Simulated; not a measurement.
The input:

```yaml
crystal:
  lattice:
    - [5.21946336, 0.0, 0.0]
    - [0.0, 5.00476369, 0.0]
    - [0.0, 0.0, 5.03268505]
  atoms:
    - { symbol: Hf, position: [0.966994, 0.73252082, 0.74144035] }
    - { symbol: Hf, position: [0.533006, 0.73252082, 0.24144035] }
    - { symbol: Hf, position: [0.466994, 0.26747918, 0.74144035] }
    - { symbol: Hf, position: [0.033006, 0.26747918, 0.24144035] }
    - { symbol: O, position: [0.63212745, 0.9286454, 0.87926726] }
    - { symbol: O, position: [0.86787255, 0.9286454, 0.37926726] }
    - { symbol: O, position: [0.23394852, 0.53988305, 0.49229239] }
    - { symbol: O, position: [0.26605148, 0.53988305, 0.99229239] }
    - { symbol: O, position: [0.76605148, 0.46011695, 0.99229239] }
    - { symbol: O, position: [0.73394852, 0.46011695, 0.49229239] }
    - { symbol: O, position: [0.13212745, 0.0713546, 0.87926726] }
    - { symbol: O, position: [0.36787255, 0.0713546, 0.37926726] }
hamiltonian:
  xc: pbe
  pseudopotentials: { kind: paw, level: accurate }
kpoints:
  mp_grid: { grid: [5, 6, 5] }
  band_path:
    path:
      - [[0.0, 0.0, 0.0], [0.0, 0.5, 0.0], [0.0, 0.5, 0.5], [0.0, 0.0, 0.5], [0.0, 0.0, 0.0], [0.5, 0.0, 0.0], [0.5, 0.5, 0.0], [0.5, 0.5, 0.5], [0.5, 0.0, 0.5], [0.5, 0.0, 0.0]]
      - [[0.0, 0.0, 0.5], [0.5, 0.0, 0.5]]
      - [[0.5, 0.5, 0.0], [0.0, 0.5, 0.0]]
      - [[0.0, 0.5, 0.5], [0.5, 0.5, 0.5]]
    npoints: 10
scf:
  occupations: { method: fermi_dirac, width: 0.05 }
  n_extra_bands: 30
output:
  forces: true
  stress: true
  eigenvalues: true
  fatbands: false
  write_density: true
  write_potential: true
  elf: true
  volumetric_format: npy
```

System: HfO2, space group Pca2_1, 12 atoms in the cell.

Computed with an electronic-structure code: PBE, built-in PAW earlier set, no spin polarisation, no spin-orbit coupling, 5×6×5 k mesh, 900 eV cutoff.

What will the band structure and density of states look like? The path is Γ–X–S–Y–Γ–Z–U–R–T–Z|Y–T|U–X|S–R.

The material is gapped. The gap along this path is 4.56 eV and indirect, from the valence-band top at Γ to the conduction-band bottom between X and S; the smallest direct gap is 4.67 eV, between U and X. Points of the k mesh off the path narrow it to 4.48 eV. At X the lowest conduction band lies only 0.01 eV higher. The top valence level at Γ is a single band, not degenerate (spin aside). The next level lies only 0.05 eV lower. The top valence band spans 0.8 eV and the lowest conduction band 0.7 eV. The direct gaps are 5.56 eV at R, 4.99 eV at Γ and 4.95 eV at S.

Spin-orbit coupling is left out, which matters for Hf. LDA, GGA and most meta-GGA functionals understate gaps. The cell is at 10 GPa in this functional. The usual form of HfO2 is monoclinic. In reduced coordinates of the cell that was run, X is (0, 0.5, 0), S is (0, 0.5, 0.5), Y is (0, 0, 0.5), Z is (0.5, 0, 0), U is (0.5, 0.5, 0), R is (0.5, 0.5, 0.5) and T is (0.5, 0, 0.5).

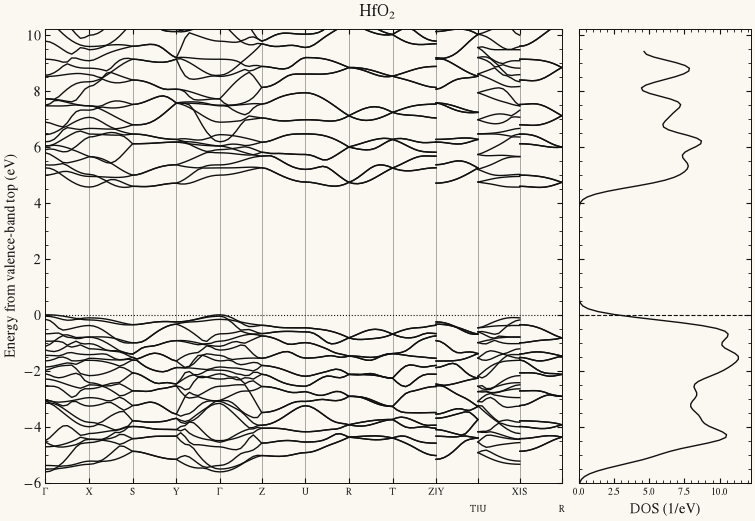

Band structure and density of states. Energies are counted from the top of the valence band. The DOS curve is built from the levels of the k mesh with Gaussians 0.55 eV wide, which also blur the band edges; ripples of that width can come from the mesh.

Run time: the PBE band structure behind this (12 atoms in its input) needed 2.3 min of wall time on 2 threads of Intel Xeon Platinum 8581C (Emerald Rapids), with a peak memory of 3.1 GiB. Launch command: `dft run input.yaml --threads 2 --pin off --max-ram 5120MiB --backend cpu --events-out ev --progress --plain --runs-dir out`. The host was shared, and the program was a development build.
